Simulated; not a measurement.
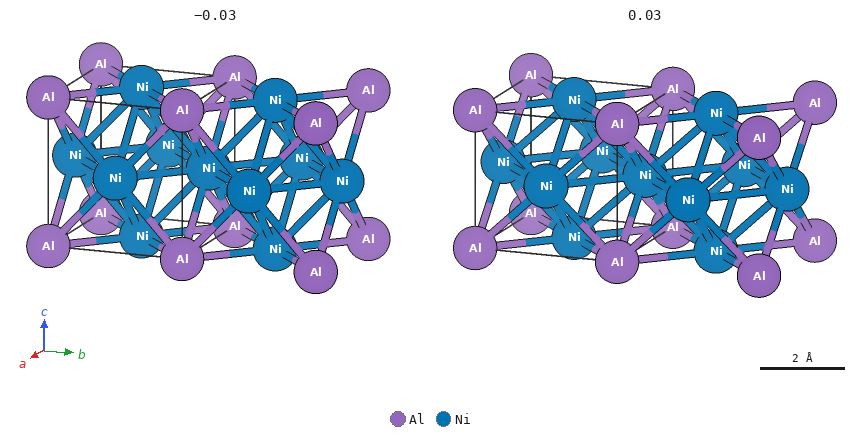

Crystalline AlNi3 (set up in Pm-3m), under biaxial strain in the a–b plane (c relaxed, atoms fixed by symmetry), with energies (extrapolated to zero smearing) counted from the relaxed crystal, which is the row at zero. The picture shows the first and the last member. Style: ball-and-stick. Shown: the cell of the calculation, repeated 1 × 2 × 1 with one cell outlined, slightly off an axis.

Computed with an electronic-structure code: DFT PBE, scalar-relativistic, plane waves, PAW. Settings: plane-wave cutoff 420 eV; k-point mesh 14 × 14 × 14; occupations gaussian; smearing width 0.1 eV; collinear spin; force threshold 0.008 eV/Å.

```json
{"strain": "−0.03", "energy (meV/atom)": "15.97", "a (Å)": "3.460", "c (Å)": "3.693"}
{"strain": "−0.02", "energy (meV/atom)": "6.80", "a (Å)": "3.495", "c (Å)": "3.651"}
{"strain": "−0.01", "energy (meV/atom)": "1.61", "a (Å)": "3.531", "c (Å)": "3.610"}
{"strain": "0.0", "energy (meV/atom)": "0.00", "a (Å)": "3.567", "c (Å)": "3.567"}
{"strain": "0.01", "energy (meV/atom)": "1.45", "a (Å)": "3.602", "c (Å)": "3.523"}
{"strain": "0.02", "energy (meV/atom)": "?", "a (Å)": "?", "c (Å)": "?"}
{"strain": "0.03", "energy (meV/atom)": "11.59", "a (Å)": "3.674", "c (Å)": "3.427"}
```

Q: One row is withheld. What does the calculation give there?

A: A parabola through three neighbouring rows (0.0, 0.01, 0.03) gives, with Lagrange weights, (−0.3333)(0.00) + (1.0000)(1.45) + (0.3333)(11.59) = 5.31 meV/atom. The calculation gives 5.54 meV/atom (a = 3.638 Å, c = 3.476 Å). The estimate is 0.23 meV/atom too low. From the first member to the last: Ni–Ni 2.446 → 2.598 Å, Al–Ni 2.446 → 2.598 Å, Ni–Ni 2.530 → 2.512 Å.

The whole series:

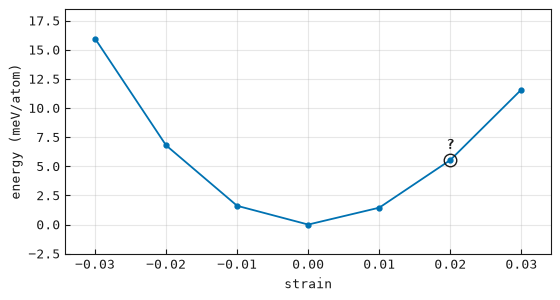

The cells carry a magnetic moment (0.7 to 0.8 μB per cell, summed over the sites, first to last member); only the order that this cell allows was tried.

Whether another phase lies lower wasn't checked.

Wall-clock times with 4 atoms in the input, where recorded: PBE single point, 21 s; PBE cell relaxation (6 runs), 3.8 to 4.7 min each. They ran on one thread of virtual AMD Turin (Zen 5). Launch command: `dft run input.yaml --threads 1 --pin off --max-ram 2560MiB --backend cpu --events-out ev --progress --plain --runs-dir out`. Each time covers all that its run computed. The hosts were shared, so the times are rough. The program was a development build.
